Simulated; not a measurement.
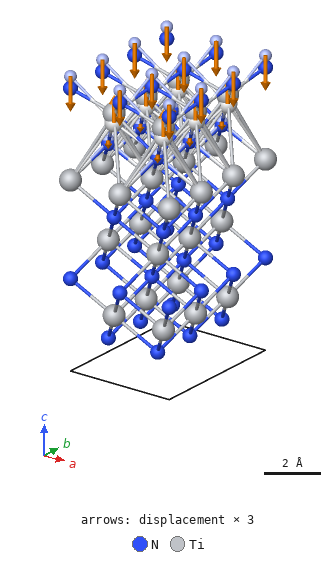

This is a constrained relaxation of a slab of composition Ti$_{4}$N$_{5}$ (cut from the Fm-3m phase). The starting structure is drawn faded, the final one solid; orange arrows show the displacements, 3 times their true length.

Style: ball-and-stick. Shown: the 2 × 3 repeat of the cell, outlined in the plane, without the vacuum, slightly off an axis.

Case: N put at a hollow Ti-Ti-Ti site. The slab is the (1 1 1) face of TiN with N on it. 4 atoms are held fixed.

Computed with DFT PBEsol, scalar-relativistic, plane waves, PAW. Settings: plane-wave cutoff 420 eV; k-point mesh 12 × 12 × 1; occupations gaussian; smearing width 0.1 eV; no spin polarisation; dipole correction; atoms relaxed in a fixed cell; force threshold 0.03 eV/Å; at most 70 steps.

### What happened in the run?

The energy falls by 3.045 eV per cell of the calculation in 6 geometry steps. Largest force component left free by the constraints: 5.5 eV/Å at the start, 0.021 eV/Å at the end. An N atom moves most: 0.44 Å along the normal (−c). By element the largest moves are N 0.44 Å, Ti 0.34 Å. The cell doesn't change. Among the contacts that change: N–Ti 2.319 → 1.885 Å, Ti–Ti 2.870 → 3.142 Å, N–Ti 2.017 → 2.282 Å, N–Ti 2.118 → 2.053 Å. Bond angles that change, for instance: Ti–N–Ti 79.7° → 104.1°, Ti–N–Ti 95.0° → 81.3°, Ti–N–Ti 87.9° → 92.7°. Cost: 44 s on 2 threads of Intel(R) Xeon(R) 6975P-C (Granite Rapids) (shared host), peak memory 0.55 GiB.

Limits of the set-up: the cell has an odd number of electrons but was run without spin polarisation; the periodic images lie only 3.0 Å apart, so the values are limited by the cell's size.
